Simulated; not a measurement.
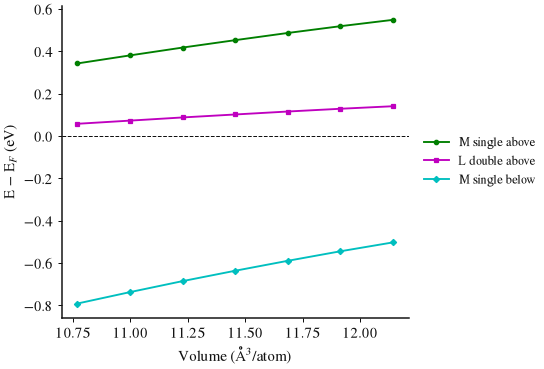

Levels at named k points against volume, from the Fermi level of each run. Each is named by its point, its degeneracy (spin aside) and its side of the Fermi level at the middle volume, where it is the nearest level on that side.

System: Cu, space group P6_3/mmc, 4 atoms in the cell. The cell is scaled at fixed shape and fractional positions; at the middle volume, a = 2.531 Å, c = 8.262 Å (hexagonal axes). Method: r2SCAN, built-in PAW, no spin polarisation, no spin-orbit coupling, 12×12×4 k mesh, 500 eV cutoff, Fermi-Dirac smearing of 0.05 eV.

> How does each level move against the Fermi level from 10.77 Å³/atom to 12.14 Å³/atom?

M single above goes from +0.34 to +0.55 eV, L double above goes from +0.06 to +0.14 eV and M single below goes from −0.79 to −0.50 eV.

```csv
volume,M single above (eV),L double above (eV),M single below (eV)
10.77 Å³/atom,0.34,0.06,−0.79
11.00 Å³/atom,0.38,0.07,−0.74
11.23 Å³/atom,0.42,0.09,−0.69
11.46 Å³/atom,0.45,0.10,−0.64
11.69 Å³/atom,0.49,0.12,−0.59
11.91 Å³/atom,0.52,0.13,−0.54
12.14 Å³/atom,0.55,0.14,−0.50
```

The PAW data sets were made with another functional. This isn't the form of Cu at room conditions, which is fcc. The k mesh is thin for a metal, so its Fermi level is uncertain. The Fermi level is that of this mesh and smearing. The pressure runs from 12 to −8 GPa along the series.

Cost: 7 timed runs behind this (r2SCAN single point; inputs of 4 atoms) needed 7.8 to 12 s of wall time each (median 9.1 s), on 2 threads of Arm Neoverse V1. Launch command: `dft run input.yaml --threads 2 --pin off --max-ram 5632MiB --backend cpu --events-out ev --progress --plain --runs-dir out`. The hosts were shared with other jobs. The program was a development build.
